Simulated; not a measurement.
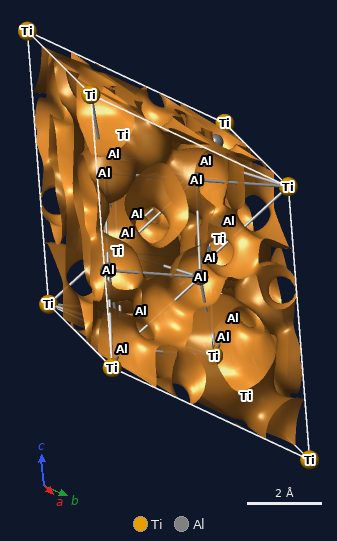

*TiAl$_{3}$. Isosurface of the ELF at 0.55 (orange), seen slightly off an axis. Only the valence region is drawn (cores and ρ < 0.01 e/Å³ removed). Sticks mark near contacts.*

Space group I4/mmm; a cell that goes back to a database of computed crystals (as listed there, or changed since), not necessarily the ambient phase; computed without spin polarisation.

Theory: DFT PBE, scalar-relativistic, plane waves, PAW.

Core electrons are frozen (PAW), and the valence fields are smoothed inside the atomic spheres.

Question: What do the ELF domains correspond to?

Answer: The surface consists of one network that runs through the whole crystal, counted in one cell of 20 atoms. Regions shared between cells count once.

Values along some short contacts:
Ti–Al (2.72 Å): the ELF is about 0.35 at the midpoint. Al–Al (2.72 Å): the ELF peaks at about 0.70 between the atoms.

Question: Does the calculation give a band gap?

Answer: It is metallic or semimetallic at this level of theory: no gap opens.

Time and hardware: the PBE single point behind this (20 atoms in its input) took 28 s of wall time on 4 threads of Intel Xeon at 2.7 GHz, with a peak memory of 1.5 GiB. The host was shared with other jobs. The program was a development build.
